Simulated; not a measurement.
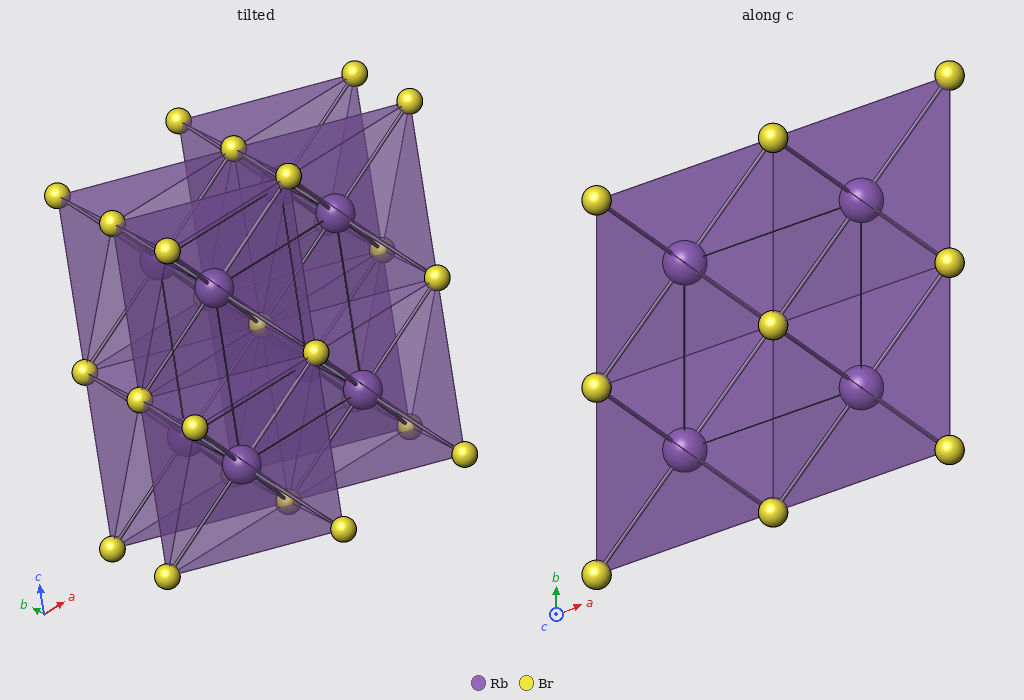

Crystal structure, polyhedral style, seen slightly off an axis and along the c axis. Atoms at the boundary of the simulation cell (the box) are drawn once for each face, edge or corner they touch. A few atoms beyond the faces are included.

Input file:
```yaml
crystal:
  lattice:
    - [0.0, 3.460832125, 3.460832125]
    - [3.460832125, 0.0, 3.460832125]
    - [3.460832125, 3.460832125, 0.0]
  atoms:
    - { symbol: Rb, position: [0.0, 0.0, 0.0] }
    - { symbol: Br, position: [0.5, 0.5, 0.5] }
kpoints:
  mp_grid: { grid: [4, 4, 4] }
hamiltonian:
  xc: pbe0
scf:
  occupations: { method: fixed }
gw:
  n_empty_bands: 454
  ecut_chi: 180
  qp_bands: [v2, c2]
  qp_kpoints: band_edges
  screening: { model: contour_deformation }
```

Computational set-up: G0W0 on PBE0, plane waves, PAW, a basis cut at 420 eV, Brillouin-zone sampling on a 4×4×4 mesh, no spin polarisation.

Question: What is the electronic character?

Answer: An insulator with a GW gap of 7.62 eV on the k-mesh; by the Kohn–Sham levels that the GW step starts from, with a gap of 6.16 eV, direct.

The structure was taken from a structure as deposited in the Crystallography Open Database. Earlier steps of the study may have refined or changed the cell and positions. The program was used for an electronic-structure calculation on it.

Run time: a run of the calculation behind this (2 atoms in its input) took 24 s on one NVIDIA H100 GPU, with 2 threads of AMD EPYC 7R13 (Zen 3). The host was shared, so the time is rough. The program was a development build.
